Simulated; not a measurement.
**Single-point calculation of KNbO3**

KNbO3 (5 atoms in the cell), computed with DFT LDA, scalar-relativistic, plane waves, PAW, no spin polarisation.

The structure derives from a Materials Project entry.

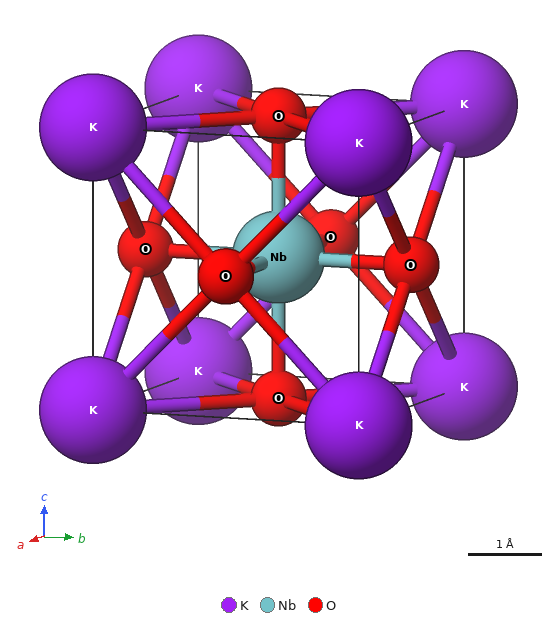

Figure 1. The structure (ball-and-stick view of the cell of the calculation, seen slightly off an axis).

**Input file**
```yaml
crystal:
  lattice:
    - [3.9535139096, 0.0, 0.0]
    - [0.0, 3.9535139096, 0.0]
    - [0.0, 0.0, 3.9535139096]
  atoms:
    - { symbol: K, position: [0.0, 0.0, 0.0] }
    - { symbol: Nb, position: [0.5, 0.5, 0.5] }
    - { symbol: O, position: [0.0, 0.5, 0.5] }
    - { symbol: O, position: [0.5, 0.0, 0.5] }
    - { symbol: O, position: [0.5, 0.5, 0.0] }
basis:
  ecutwfc: 420
  ecutrho_ratio: 4
kpoints:
  mp_grid: { grid: [6, 6, 6] }
hamiltonian:
  xc: lda
scf:
  occupations: { method: gaussian, width: 0.05 }
output:
  forces: true
  stress: true
  eigenvalues: true
  eigenstates:
    kpoints:
      - [0.5, 0.5, 0.5]
      - [0.512584426, 0.5, 0.5]
      - [0.487415574, 0.5, 0.5]
      - [0.5, 0.512584426, 0.5]
      - [0.5, 0.487415574, 0.5]
      - [0.5, 0.5, 0.512584426]
      - [0.5, 0.5, 0.487415574]
      - [0.508898533, 0.508898533, 0.5]
      - [0.491101467, 0.491101467, 0.5]
      - [0.508898533, 0.5, 0.508898533]
      - [0.491101467, 0.5, 0.491101467]
      - [0.5, 0.508898533, 0.508898533]
      - [0.5, 0.491101467, 0.491101467]
      - [0.507265622, 0.507265622, 0.507265622]
      - [0.492734378, 0.492734378, 0.492734378]
      - [0.0, 0.0, 0.0]
      - [0.012584426, 0.0, 0.0]
      - [-0.012584426, 0.0, 0.0]
      - [0.0, 0.012584426, 0.0]
      - [0.0, -0.012584426, 0.0]
      - [0.0, 0.0, 0.012584426]
      - [0.0, 0.0, -0.012584426]
      - [0.008898533, 0.008898533, 0.0]
      - [-0.008898533, -0.008898533, 0.0]
      - [0.008898533, 0.0, 0.008898533]
      - [-0.008898533, 0.0, -0.008898533]
      - [0.0, 0.008898533, 0.008898533]
      - [0.0, -0.008898533, -0.008898533]
      - [0.007265622, 0.007265622, 0.007265622]
      - [-0.007265622, -0.007265622, -0.007265622]
    e_range: [-3.049797, 3.049797]
```

Hardware: 2 threads of Intel Xeon (Granite Rapids), 32 GiB of memory available, shared host.

Launched with:
```bash
dft run input.yaml --threads 2 --pin off --max-ram 5120MiB --backend cpu --events-out ev --progress --plain --runs-dir out
```

**What the program printed**
```
Engine: dft, x86_64-unknown-linux-gnu
Pseudopotentials: kind: paw
Pseudopotential: K, paw, valence charge 9, recommended cutoff 420 eV (normal), K.paw
Pseudopotential: Nb, paw, valence charge 13, recommended cutoff 420 eV (normal), Nb.paw
Pseudopotential: O, paw, valence charge 6, recommended cutoff 420 eV (normal), O.paw
Functional definition: SPW92
  exchange = slater_x
  correlation = pw_c
Crystal: 5 atoms, lattice volume = 61.794 Å³
Basis set: ecut = 420 eV, 1213 PW (Γ)
Bands: 25, of which v1, the nominal top of the filled ones, is band 20 counted from 1 (19 counted from 0)
Symmetry: 48 space group operations
Space group: Pm-3m (ITA 221), of the structure as read, at distance tolerance 4.0e-5 Å
k-points: 20 of 216
Non-local potential: K, projectors of the file, l = 0: 3, l = 1: 2, l = 2: 2
Non-local potential: Nb, projectors of the file, l = 0: 3, l = 1: 2, l = 2: 2, l = 3: 1
Non-local potential: O, projectors of the file, l = 0: 2, l = 1: 2, l = 2: 1
PAW form: soft (Blöchl's): semilocal exchange-correlation on the pseudo side does not see the compensation charge
PAW frozen core: K, regenerated for the run's functional, and the local potential with it (the file was generated under x = pbe(κ = 0.804, μ = 0.2195149727645171), c = pbe(β = 0.06672455060314922))
PAW frozen core: Nb, regenerated for the run's functional, and the local potential with it (the file was generated under x = pbe(κ = 0.804, μ = 0.2195149727645171), c = pbe(β = 0.06672455060314922))
PAW frozen core: O, regenerated for the run's functional, and the local potential with it (the file was generated under x = pbe(κ = 0.804, μ = 0.2195149727645171), c = pbe(β = 0.06672455060314922))
PAW one-centre angular grid: K, 110 points (default); XC on 64 Gauss nodes
PAW one-centre angular grid: Nb, 590 points (default); XC on 64 Gauss nodes
PAW one-centre angular grid: O, 110 points (default); XC on 64 Gauss nodes
Initial density: superposition of atomic densities (neutral atoms: chi_scale 0, normalization atom), corrected by the library's trained network
Initial wavefunctions: pseudopotential atomic-orbital guess
Functional: x = slater, c = lda
SCF iter   1: F=—  HF=-7610.330897 eV  |F-HF|=—  |Δ(HF+E_count)|=         —  Δρ=1.82e-2  dr2=1.82e-1  ethr=1.77e-3  ⟨swp⟩=5.7  Hψ=2426  notcnv=0
preconditioner: auto → Resta (q_TF=auto, 2.538 Å⁻¹)  ε∞=5.3  [insulator: Δε(μ)=1.299 eV  Ē_g=12.434 eV  σ=0.050 eV  W_gap=1.00  n_scr=18 (ndim 8)  ℏωp=25.9 eV  f_vac=0.016  D(μ)=0.00/eV (n_scr^D=0)  ε∞_Penn≈5.3]
SCF iter   2: F=—  HF=-7610.294824 eV  |F-HF|=—  |Δ(HF+E_count)|=   3.61e-2  Δρ=6.99e-3  dr2=2.18e-2  ethr=4.55e-4  ⟨swp⟩=2.1  Hψ=935  notcnv=0  defer=20
SCF iter   3: F=—  HF=-7610.290287 eV  |F-HF|=—  |Δ(HF+E_count)|=   4.54e-3  Δρ=2.86e-3  dr2=3.37e-3  ethr=5.45e-5  ⟨swp⟩=2.0  Hψ=781  notcnv=0  defer=20
SCF iter   4: F=—  HF=-7610.289290 eV  |F-HF|=—  |Δ(HF+E_count)|=   9.97e-4  Δρ=3.66e-4  dr2=6.95e-5  ethr=8.43e-6  ⟨swp⟩=2.4  Hψ=776  notcnv=0  defer=20
SCF iter   5: F=—  HF=-7610.289293 eV  |F-HF|=—  |Δ(HF+E_count)|=   3.11e-6  Δρ=6.18e-5  dr2=4.10e-6  ethr=1.74e-7  ⟨swp⟩=2.1  Hψ=763  notcnv=0  defer=20
SCF iter   6: F=—  HF=-7610.289293 eV  |F-HF|=—  |Δ(HF+E_count)|=   2.18e-7  Δρ=2.23e-5  dr2=4.39e-7  ethr=1.03e-8  ⟨swp⟩=2.4  Hψ=733  notcnv=0  defer=20
SCF iter   7: F=-7610.289292 eV  HF=-7610.289292 eV  |F-HF|=2.95e-9  |Δ(HF+E_count)|=   3.93e-8  Δρ=3.55e-6  dr2=9.14e-9  ethr=2.50e-10  ⟨swp⟩=8.3  Hψ=2107  notcnv=0
SCF 1 converged in 7 iterations: F = -7610.289292 eV  dr2 = 9.14e-9
  greatest PAW one-centre occupation: 0.998 electrons in one spin orbital (limit 2), on the Nb atom at site 1 (counted from 0), in its partial waves of l = 0
NSCF: frozen V_eff on 30 k-points
SCF converged after 7 iterations
Free energy (F): -7610.289292 eV
Harris-Foulkes:  -7610.289292 eV  (|F-HF|=2.95e-9)
Internal energy: -7610.289292 eV  (E = F + TS)
E sigma→0 (E₀):  -7610.289292 eV
Fermi energy:    9.309723 eV
--- Per-component energies (eV) ---
  E_band       = -212.257033
  E_kinetic    = 1174.712279
  E_local      = -2335.366832  (includes V_loc(G=0)·N_el)
  E_nonlocal   = 283.365190
  E_hartree    = 786.613711
  E_xc         = -526.966548
  E_vxc        = -658.491597  (∫ρ·V_xc dr)
  E_paw        = -4147.466777  (= ΣΔE_a)
  E_vpaw       = -249.711281  (= ΣTr[D̂ρ^β])
  E_aug_tail   = 0.007429  (compensation charges beyond the density's cutoff)
  E_ewald      = -2846.161703
  E_core_change = 0.973959  (= ΣΔE_core)
  E_smearing   = -0.000000  (= −TS)
  E_closure    = 0.000000  (closes the sum)
  Σ components = -7610.289292   (vs F -7610.289292, Δ=0.00e0)
--- Forces (eV/Å), atoms counted from 1 ---
  atom   1  K     -0.00000000     0.00000000    -0.00000000
  atom   2  Nb     0.00000000    -0.00000000     0.00000000
  atom   3  O      0.00000000     0.00000000     0.00000000
  atom   4  O      0.00000000    -0.00000000     0.00000000
  atom   5  O      0.00000000    -0.00000000     0.00000000
  max |Σ_I F_I| component: 9.62e-29 eV/Å
--- Stress (GPa, compression-positive) ---
       -0.001442       0.000000       0.000000
       -0.000000      -0.001442       0.000000
        0.000000       0.000000      -0.001442
  P = ⅓ Tr σ = -0.0014 GPa (-0.014 kbar)
--- Band table (eV; the first three rows and the last of 20) ---
  k-point 0: bands = ["-45.9804", "-22.1824", "-22.1824", "-22.1824", "-18.3630", "-8.4583", "-8.0087", "-8.0087", "-2.1280", "-2.1280", "-2.1280", "6.3029", "6.3029", "6.3029", "7.3905", "7.3905", "7.3905", "7.8887", "7.8887", "7.8887", "10.0846", "10.0846", "10.0846", "14.3651", "14.3651"]
  k-point 1: bands = ["-45.9798", "-22.2231", "-22.1808", "-22.1808", "-18.3534", "-8.4137", "-8.0018", "-7.8101", "-2.1174", "-2.1174", "-2.0828", "5.6486", "6.2301", "6.2301", "6.9723", "6.9723", "7.1713", "7.2549", "7.7789", "7.7789", "10.1177", "10.9145", "10.9145", "14.3693", "15.3366"]
  k-point 2: bands = ["-45.9786", "-22.3027", "-22.1778", "-22.1778", "-18.3346", "-8.4367", "-7.9880", "-7.2376", "-2.0962", "-2.0962", "-1.9917", "4.0739", "6.0028", "6.0028", "6.4670", "6.4670", "6.5229", "7.0028", "7.7052", "7.7052", "10.1859", "12.2659", "12.2659", "14.3772", "16.4746"]
  k-point 19: bands = ["-45.9731", "-22.3241", "-22.3241", "-22.3241", "-18.2929", "-6.8699", "-6.8699", "-6.8699", "-2.4454", "-2.4454", "-2.4454", "3.0335", "3.0335", "3.9578", "4.5112", "4.5112", "4.5112", "8.5348", "8.5348", "8.5348", "14.1858", "14.1858", "14.1858", "17.3616", "17.3616"]
```

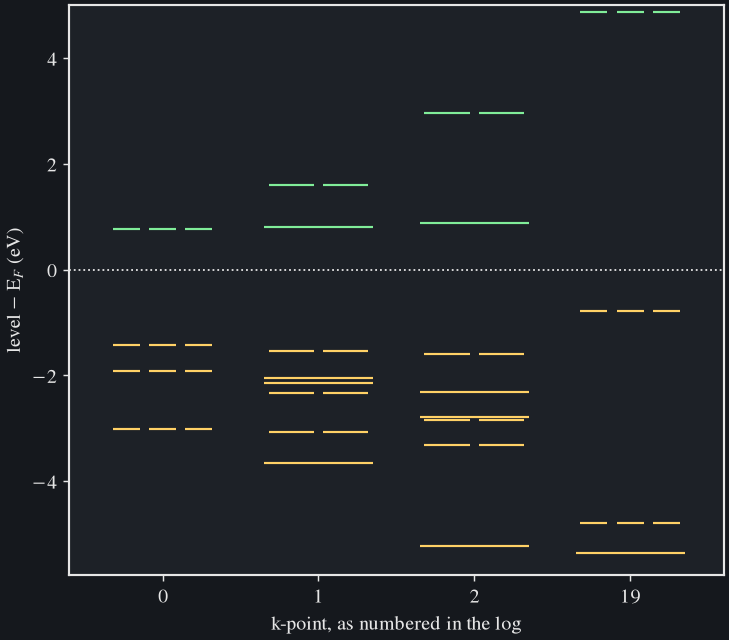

Figure 2. Kohn–Sham levels near the Fermi level (dotted) at the few k-points that the log prints; levels within 0.02 eV of each other stand side by side. Among these points the highest filled and lowest empty levels are 1.55 eV apart, which is the gap on the mesh.

**Key numbers**

```json
{"quantity": "outcome", "value": "converged"}
{"quantity": "space group (tolerance 0.01 Å)", "value": "Pm-3m (221)"}
{"quantity": "electrons treated", "value": "40"}
{"quantity": "free energy", "value": "−7610.2893 eV"}
{"quantity": "Fermi energy", "value": "9.310 eV"}
{"quantity": "gap on the k-point mesh", "value": "1.55 eV"}
{"quantity": "pressure", "value": "0.00 GPa"}
{"quantity": "largest force (length of the vector)", "value": "under 0.001 eV/Å"}
{"quantity": "wall time", "value": "1.2 s (CPU time 2.2 s)"}
{"quantity": "peak memory", "value": "0.39 GiB"}
```
